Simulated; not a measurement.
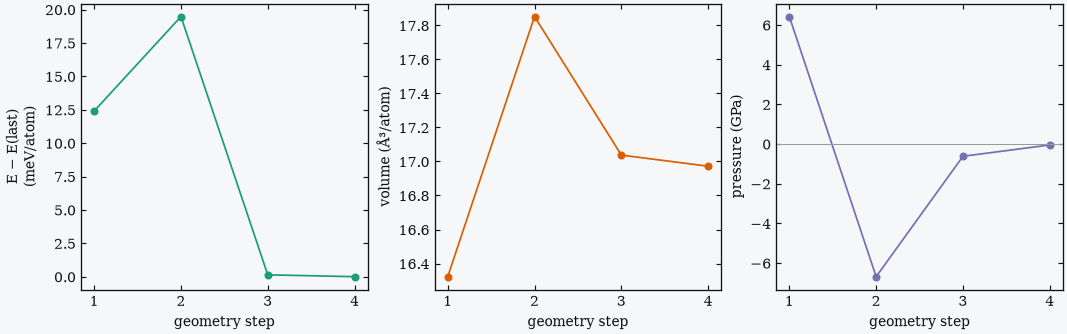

History of a geometry optimisation. Atoms and cell relax. A closing SCF on a freshly chosen basis isn't drawn.

```
crystal:
  lattice:
    - [3.196, 0.0, 0.0]
    - [0.0, 3.196, 0.0]
    - [0.0, 0.0, 3.196]
  atoms:
    - { symbol: In, position: [0.5, 0.5, 0.5] }
    - { symbol: Rh, position: [0.0, 0.0, 0.0] }
kpoints:
  mp_grid: { grid: [10, 10, 10] }
scf:
  occupations: { method: fermi_dirac, width: 0.05 }
  algorithm: direct_min
hamiltonian:
  xc: pbe
  pseudopotentials: { kind: all_electron, lapw: { basis_error: 0.001 } }
output:
  forces: true
  stress: true
relax:
  f_tol: 0.005
  max_steps: 80
  cell: {}
```

Run as:
```bash
dft run input.yaml --threads 1 --pin off --max-ram 2048MiB --backend cpu --events-out ev --progress --plain --runs-dir out
```

Question: How did the optimisation end?

Answer: The optimisation met its thresholds at geometry 4, counting the start as the first. The energy fell by about 12 meV/atom from the first step to the last. Step 2 went uphill and was rejected by the line search. All forces vanish by symmetry, so only the cell moves.

Question: What happens to the cell?

Answer: The volume grows from 16.3 to 17.0 Å³ per atom (+4 %), overshooting to 17.9 at step 2, as the pressure goes from 6.4 GPa to about 0 GPa. The start was compressed.

The calculation behind this (2 atoms in its input) needed 1.8 min of wall time on one thread of Arm Neoverse V2, with a peak memory of 0.52 GiB. The host was shared, so the time is rough. The program was a development build.
